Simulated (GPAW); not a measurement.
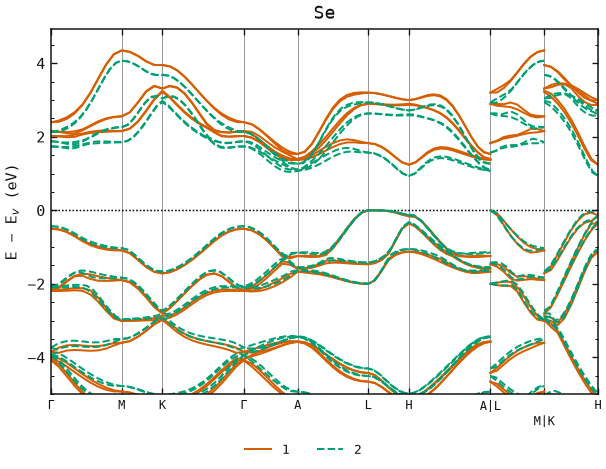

Band structures of Se, space group P3_121 (No. 152), 3 atoms in the cell (a = 4.366 Å, c = 4.954 Å (hexagonal axes)), by two methods on the same cell. Each is counted from its own valence-band top.

Which curve is which? The methods: r2SCAN+SOC, PBEsol+SOC.

Answer. 1 is r2SCAN+SOC; 2 is PBEsol+SOC. r2SCAN+SOC gives a gap of 1.24 eV along the path and PBEsol+SOC gives a gap of 0.94 eV along the path.

Settings. r2SCAN+SOC: GPAW PAW data sets (gpaw-data 1.2.1), spin-orbit coupling, no magnetisation, 5×5×4 k mesh, 600 eV cutoff, Fermi-Dirac smearing of 0.05 eV (GPAW 26.7.0). PBEsol+SOC: PAW data sets generated in the run's folder for this functional, spin-orbit coupling, no magnetisation, 5×5×5 k mesh, 600 eV cutoff, Fermi-Dirac smearing of 0.05 eV (GPAW).

Spin-orbit coupling was added after a scalar SCF, so levels and gaps hold it while energy, forces, pressure and moments don't. This program's spin-orbit splittings come out too wide for heavy elements. LDA, GGA and most meta-GGA functionals understate gaps. r2SCAN+SOC: the PAW data sets were made with another functional.

Wall-clock times with 3 atoms in the input: r2SCAN band structure, 78 s on one thread of AMD EPYC 9R45 (Zen 5); PBEsol band structure, 1.7 min on one thread of Arm Neoverse V1. This isn't a like-for-like benchmark. The hosts were shared with other jobs, which can slow a run.
